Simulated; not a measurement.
A periodic structure is given below.

```cif
data_structure
_symmetry_space_group_name_H-M 'F m -3 m'
_symmetry_Int_Tables_number 225
_cell_length_a 6.4247
_cell_length_b 6.4247
_cell_length_c 6.4247
_cell_angle_alpha 90.000
_cell_angle_beta 90.000
_cell_angle_gamma 90.000
_cell_volume 265.19
loop_
_atom_site_label
_atom_site_type_symbol
_atom_site_symmetry_multiplicity
_atom_site_Wyckoff_symbol
_atom_site_fract_x
_atom_site_fract_y
_atom_site_fract_z
_atom_site_occupancy
Bi1 Bi 4 a 0.00000 0.00000 0.00000 1
Te1 Te 4 b 0.50000 0.00000 0.00000 1
```

Question: Interpret the file: composition, symmetry and coordination.

Answer: Composition: BiTe. The symmetry is that of Fm-3m (No. 225), on a face-centred cubic lattice. Prototype: rock salt (NaCl type). Cell content 4 Bi, 4 Te; Z = 4. The polyhedra are BiTe6 octahedra; they share corners and edges. The coordination shell of Bi holds six Te in an octahedral arrangement at 3.21 Å. Around each Te lie six Bi in an octahedral arrangement at 3.21 Å. The bonds build a three-dimensional framework.

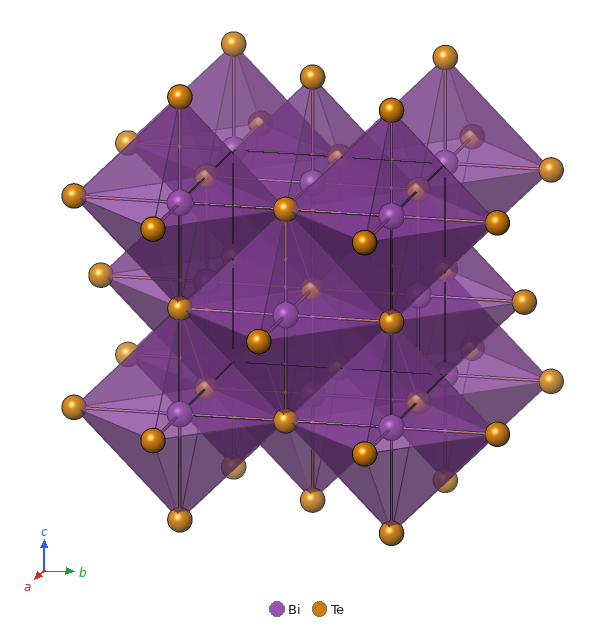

This polyhedral model is shown slightly off an axis. The conventional unit cell is outlined; an atom on or near a face, edge or corner is repeated at each equivalent position. Some neighbours outside the box are added. Colours: bismuth purple, tellurium orange.

The starting point was a structure as deposited in the Crystallography Open Database. The cell was then strained or its atoms displaced on purpose. An electronic-structure calculation with the program was run on it.

Cost: the PBE single point behind this (2 atoms in its input) took 16 s of wall time on one thread (processor not recorded). Launch command: `dft run input.yaml --threads 1 --pin off --max-ram 1331MiB --backend cpu --events-out ev --progress --plain --runs-dir out`. The program was a development build.
